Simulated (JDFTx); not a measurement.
# A series of single points on Ag

System: Ag (P6₃/mmc, 2 atoms in the cell).
Method: Kohn-Sham DFT of a periodic cell, PBE, PseudoDojo-SR-PBE-0.5-standard, no spin polarisation (JDFTx 1.7.0 (patched build)).

The 7 runs differ only in the geometry, by an even scaling of the cell at fixed fractional positions. The structure derives from an entry of the Crystallography Open Database.

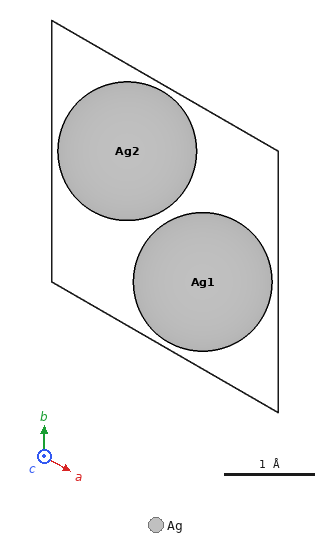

Figure 1. The structure of run 4 (spheres-only view of the cell of the calculation, along the c axis; atoms are numbered from 1 in the order of the input).

## Input of run 4
```
lattice \
    5.5368975452    -2.7684487726     0.0000000000 \
    0.0000000000     4.7950939323     0.0000000000 \
    0.0000000000     0.0000000000     9.0517881370
coords-type Lattice
ion Ag     0.6666666667     0.3333333333     0.7500000000 1
ion Ag     0.3333333333     0.6666666667     0.2500000000 1

ion-species pseudo/Ag.upf
elec-cutoff 41 328
elec-ex-corr gga-PBE
kpoint-folding 10 10 6
elec-smearing Fermi 0.0018374661
elec-n-bands 26
electronic-SCF nIterations 100 energyDiffThreshold 1e-09
electronic-minimize nIterations 30 energyDiffThreshold 1e-7
forces-output-coords Cartesian

dump-name run.$VAR
dump End Ecomponents EigStats BandEigs Kpoints Forces Stress
```

Command:
```bash
jdftx -c 1 -i Ag.in -o Ag.out
```

Lattice vectors (Å) and fractional positions of run 4:
```
   2.930000    0.000000    0.000000
  -1.465000    2.537454    0.000000
   0.000000    0.000000    4.790000
Ag  0.666667  0.333333  0.750000
Ag  0.333333  0.666667  0.250000
```

Run 5 differs from it as follows:
```diff
-    5.5368975452    -2.7684487726     0.0000000000 \
-    0.0000000000     4.7950939323     0.0000000000 \
-    0.0000000000     0.0000000000     9.0517881370
+    5.5735668094    -2.7867834047     0.0000000000 \
+    0.0000000000     4.8268504466     0.0000000000 \
+    0.0000000000     0.0000000000     9.1117355008
```

## Results, with one run withheld

| run | volume per atom (Å³) | free energy per atom, from the lowest run given (meV) | pressure (GPa) |
| --- | --- | --- | --- |
| 1 | 16.738 | 25.83 | 7.37 |
| 2 | 17.094 | 11.99 | 4.76 |
| 3 | 17.450 | 3.61 | 2.46 |
| 4 | 17.806 | 0.00 | 0.45 |
| 5 | 18.162 | ? | ? |
| 6 | 18.518 | 4.85 | −2.85 |
| 7 | 18.875 | 12.33 | −4.19 |

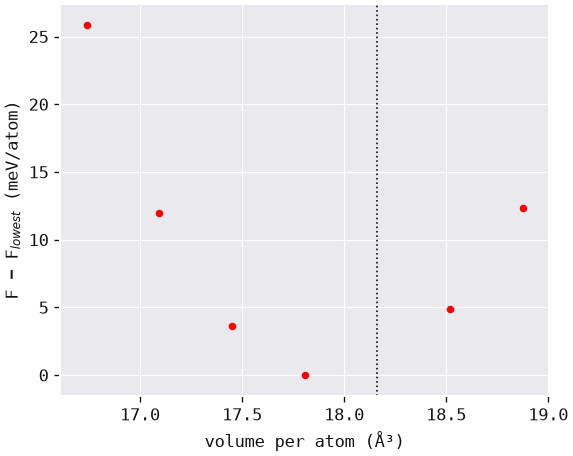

Figure 2. Free energy per atom of the runs given; the dotted line marks run 5.

Estimate the energy of run 5 from the others.

A cubic polynomial in V^(−2/3) (the Birch–Murnaghan form), fitted to the 6 runs given, misses them by at most 0.01 meV per atom. With x = V^(−2/3) − 0.14712 Å⁻², it reads F = 0.46235 + 1231.7 x + 5.4552e+05 x² + 3.1105e+06 x³ (meV per atom). At run 5 it gives 0.59 meV per atom, and the run itself gives 0.59. The slope of the fit gives a pressure −dF/dV of −1.13 GPa there, and the run prints −1.30 GPa. The two needn't agree exactly: the fit is approximate, and the printed stress carries an error of its own. The fit has its minimum at 17.929 Å³ per atom, where V d²F/dV² gives 90.5 GPa. Cell shape and fractional positions are held, so this is the stiffness under even scaling; the relaxed bulk modulus wasn't computed.

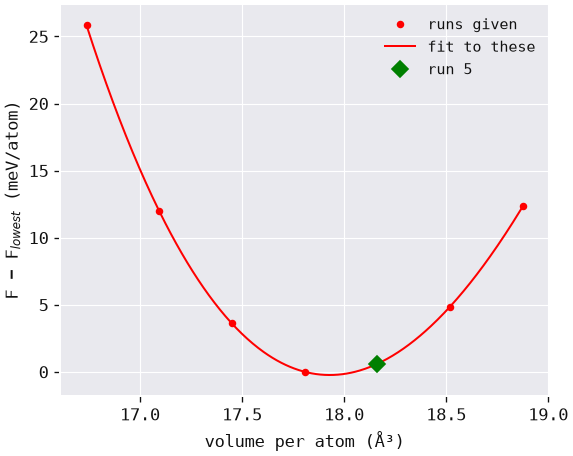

Figure 3. The fit and the withheld run.

## Some lines of the output (run 5)
```
[...]
unit cell volume = 245.131
     Etot =     -294.8184636377828269
        F =     -294.8186584748613654
	HOMO-LUMO gap: +0.008681
	Optical gap  : +0.086872 at state 42 ( [ +0.200000 +0.200000 +0.333333 ] spin 0 )
```

Time and hardware: 7 timed runs behind this (PBE equation of state; inputs of 2 atoms) took 47 to 85 s of wall time each (median 58 s), on one thread of AMD EPYC 9R14 (Zen 4). The hosts were shared with other jobs, which can slow a run.
